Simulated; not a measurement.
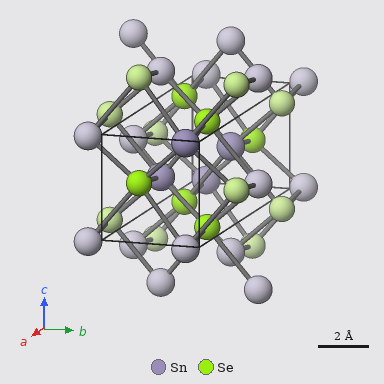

The figure gives a ball-and-stick picture of the atoms, viewed slightly off an axis. The lines enclose the conventional unit cell; boundary atoms appear with their images. Neighbours across the faces are drawn wherever a bond reaches them, in fainter colours. Cell: a = 11.48 Å, b = 4.17 Å, c = 4.39 Å, α = 90.00°, β = 90.00°, γ = 90.00°.

Source of the structure: a structure as deposited in the Crystallography Open Database. Earlier steps of the study may have refined or changed the cell and positions. It went into a calculation with the program.

> State composition, symmetry and coordination.

Its composition is SnSe. It belongs to space group Pnma (No. 62) and has a primitive orthorhombic lattice. One cell contains 4 Sn, 4 Se, 8 atoms in all. Sn is linked to five Se in a distorted square pyramidal arrangement at about 2.8 to 3.3 Å. Se sits among five Sn in a distorted square pyramidal arrangement at about 2.8 to 3.3 Å. The contacts within bonding distance build SnSe layers parallel to (100).

The calculation used an electronic-structure code, DFT PBEsol, scalar-relativistic, plane waves, PAW, with a kinetic-energy cutoff of 420 eV, the zone sampled with 4×8×8 points, Gaussian smearing of 0.02 eV, no spin polarisation.

> Does it come out as a metal, or with a gap?

A semiconductor at this level, with a gap of 0.37 eV, indirect.

> List the Bader charges.

Sn +0.80 e; Se -0.80 e.

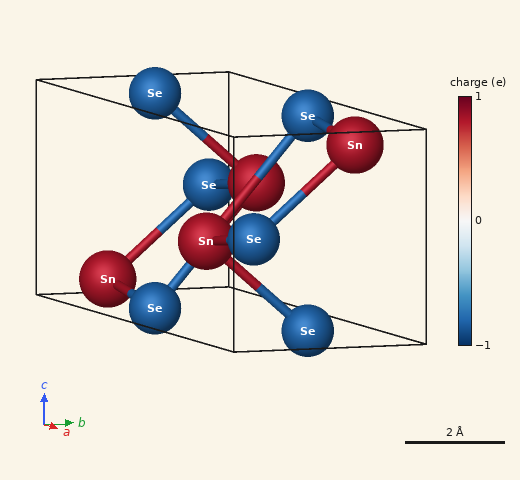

The atoms coloured by those charges. The run's cell of 8 atoms is drawn.

> Has the structure come to rest?

No. The largest force is 0.08 eV/Å, on Sn. The pressure is -0.8 GPa, so the cell would contract.

The PBEsol single point behind this (8 atoms in its input) needed 2.9 min (wall time) on 2 threads of Intel Xeon Platinum 8175M (Skylake/Cascade Lake), with a peak memory of 2 GiB. Command: `dft run input.yaml --threads 2 --pin off --max-ram 5120MiB --backend cpu --events-out ev --progress --plain --runs-dir out`. The host was shared with other jobs. The program was a development build.
